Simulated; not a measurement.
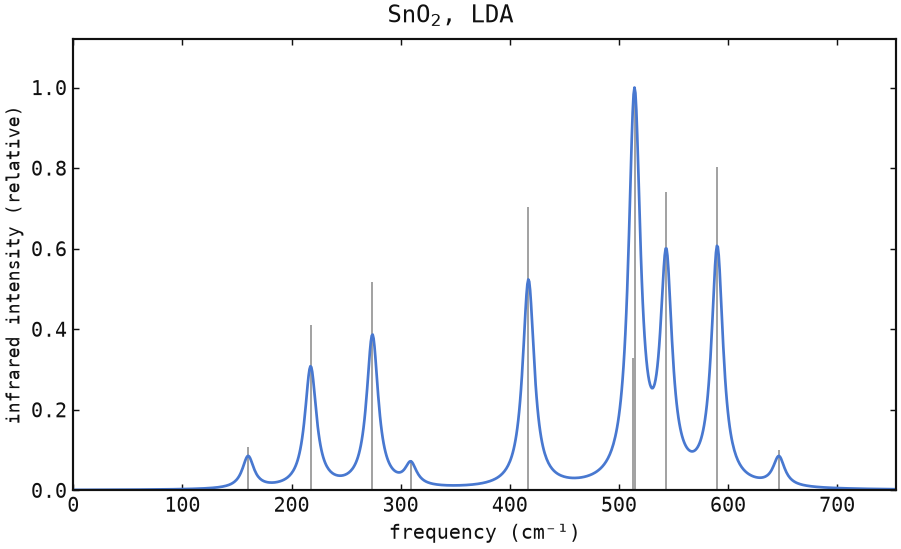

The figure shows the infrared spectrum of the zone-centre phonons for SnO₂, space group Pbcn (No. 60). Lines are broadened by Lorentzians of 13 cm⁻¹ full width; the spectrum is scaled to its strongest line. These are zero-field (TO) frequencies; inactive modes don't show.

The given structure:
```
CELL_PARAMETERS angstrom
4.70341 0.00000 0.00000
0.00000 5.69497 0.00000
0.00000 0.00000 5.20424
ATOMIC_POSITIONS crystal
Sn 0.50000 0.66731 0.75000
Sn 0.00000 0.83269 0.25000
Sn 0.50000 0.33269 0.25000
Sn 0.00000 0.16731 0.75000
O 0.73100 0.60491 0.07765
O 0.23100 0.89509 0.92235
O 0.76900 0.89509 0.57765
O 0.26900 0.60491 0.42235
O 0.73100 0.39509 0.57765
O 0.23100 0.10491 0.42235
O 0.76900 0.10491 0.07765
O 0.26900 0.39509 0.92235
```

How it was computed, with an electronic-structure code: infrared-active and silent optical phonons at the zone centre of an insulator with atoms at rest in the given cell, intensity summed over the level, zero macroscopic field, imaginary frequencies are negative; PAW. Level: LDA, no spin polarisation.

- wave cutoff: 420 eV
- k mesh: 6×6×6
- occupations: fixed
- pressure: 0 GPa

Which are the strongest infrared lines?

Answer. The strongest infrared line is at 514.6 cm⁻¹, followed by 590.1 (80 % of it), 543.3 (74 % of it) and 417.1 (70 % of it).

Limits of the calculation: response not fully shown to be converged on the k mesh.

Run time: the LDA phonon run behind this took 3.4 min (wall time) on 4 threads of Intel Xeon 6975P-C (Granite Rapids), with a peak memory of 4.3 GiB. The command was `dft run input.yaml --threads 4 --pin off --max-ram 12288MiB --backend cpu --events-out ev --progress --plain --runs-dir out`. The host was shared with other jobs. The program was a development build.
